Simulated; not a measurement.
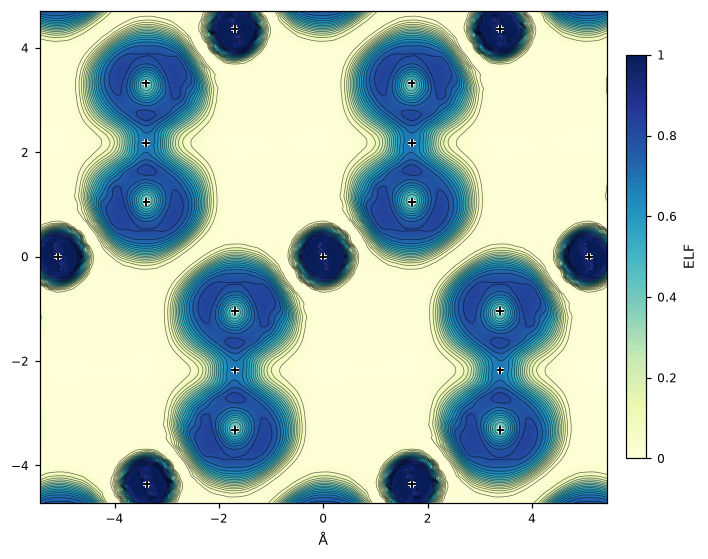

The electron localisation function on a plane through atoms (crosses mark nuclei in the plane).

Theory: DFT, r2SCAN, plane waves, PAW.

Candidates:
A. Sr2HN, a = 3.81 Å, b = 3.81 Å, c = 18.93 Å, α = 90.00°, β = 90.00°, γ = 120.00°. Space group R-3m; a structure from a database of computed crystals, not necessarily the ambient phase; started from the database structure prototype, which need not be the ambient phase.
B. LiHF2, a = 5.08 Å, b = 3.00 Å, c = 4.68 Å, α = 90.00°, β = 111.26°, γ = 90.00°. Space group C2/m; a structure from a database of computed crystals, not necessarily the ambient phase; started from the database structure prototype, which need not be the ambient phase; changed on purpose from its base cell (uniaxial y strain +2.3%).

**Which candidate gave the map?**

Candidate B: LiHF2 on the (010) plane of the conventional cell, which holds Li, H and F. F–H (1.14 Å): the ELF peaks at about 0.80 between the atoms. Li–F (1.99 Å): the ELF peaks at about 0.85 in the valence shell of F, 0.5 Å from its nucleus, and falls to about 0 next to Li (a closed-shell, largely ionic contact).

Of two timed runs behind this (r2SCAN single point; inputs of 4 atoms), the shorter needed 2.7 s of wall time and the longer 4.7 s, on 4 threads of Intel Xeon Platinum 8259CL (Skylake/Cascade Lake) or Intel Xeon Platinum 8375C (Ice Lake). The hosts were shared, so the times are rough. The program was a development build.
